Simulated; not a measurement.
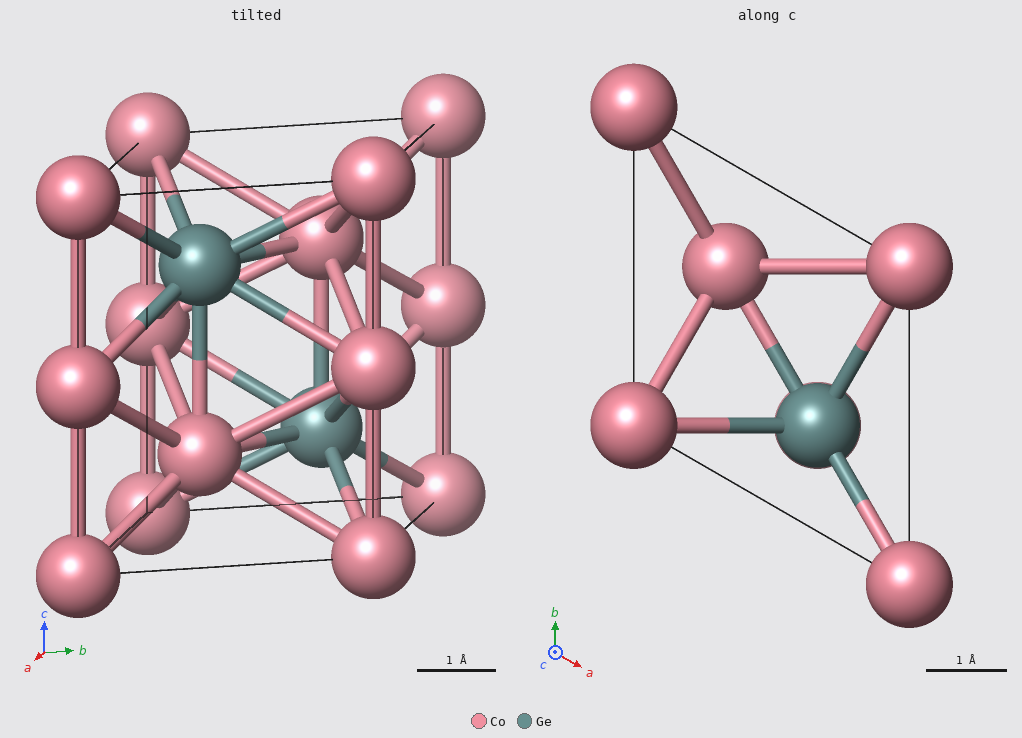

The figure gives a ball-and-stick picture of the atoms, viewed slightly off an axis and along the c axis. Atoms at the boundary of the conventional unit cell (the box) are drawn once for each face, edge or corner they touch. Cell: a = 4.00 Å, b = 4.00 Å, c = 5.01 Å, α = 90.00°, β = 90.00°, γ = 120.00°.

It goes back to a structure listed in the Materials Project. Earlier steps of the study may have refined or changed the cell and positions. It was the input of a calculation with the program.

Question: What structure is drawn here?

Answer: Formula: Co$_{2}$Ge. The atoms follow space group P6_3/mmc (No. 194); the Bravais lattice is primitive hexagonal. Prototype: Ni₂In type. In the cell are 4 Co, 2 Ge, which makes 2 formula units. Each Ge atom is coordinated by eleven Co at about 2.3 to 2.6 Å. Co takes two kinds of site: 2d with six Co and five Ge (about 2.6 Å to Co, 2.3 to 2.5 Å to Ge); 2a with eight Co and six Ge (about 2.5 to 2.6 Å to Co, 2.6 Å to Ge). The bonds build a three-dimensional framework.

The numbers come from DFT PBE, scalar-relativistic, plane waves, PAW, using 420 eV cutoff, Brillouin-zone sampling on a 12×12×8 mesh, Gaussian smearing of 0.1 eV, no spin polarisation (a spin-restricted run, not always the ground state).

Question: What is the electronic character?

Answer: A metal: bands cross the Fermi level.

Question: What does a Bader analysis give?

Answer: Co -0.18 to +0.05 e; Ge +0.14 e.

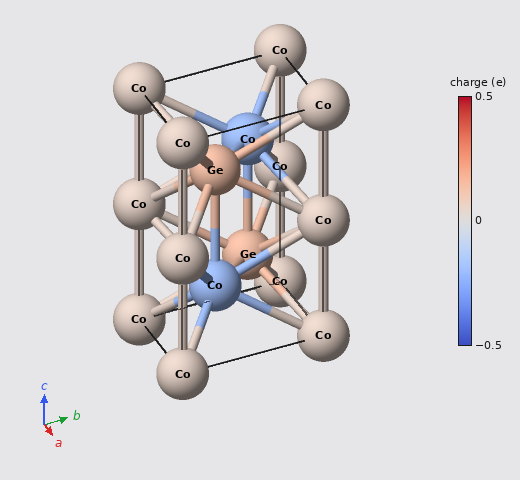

The atoms coloured by those charges. The run's cell of 6 atoms is drawn.

Question: Is the structure in equilibrium?

Answer: Yes. All forces vanish to within 0.01 eV/Å. The pressure is 0.0 GPa, close to zero.

Cost: a run of the PBE single point behind this (6 atoms in its input) took 4.4 min (wall time) on one thread of AMD EPYC 7R43 (Zen 3), with a peak memory of 0.75 GiB. Command: `dft run input.yaml --threads 1 --pin off --max-ram 2560MiB --backend cpu --events-out ev --progress --plain --runs-dir out`. The host was shared with other jobs. The program was a development build.
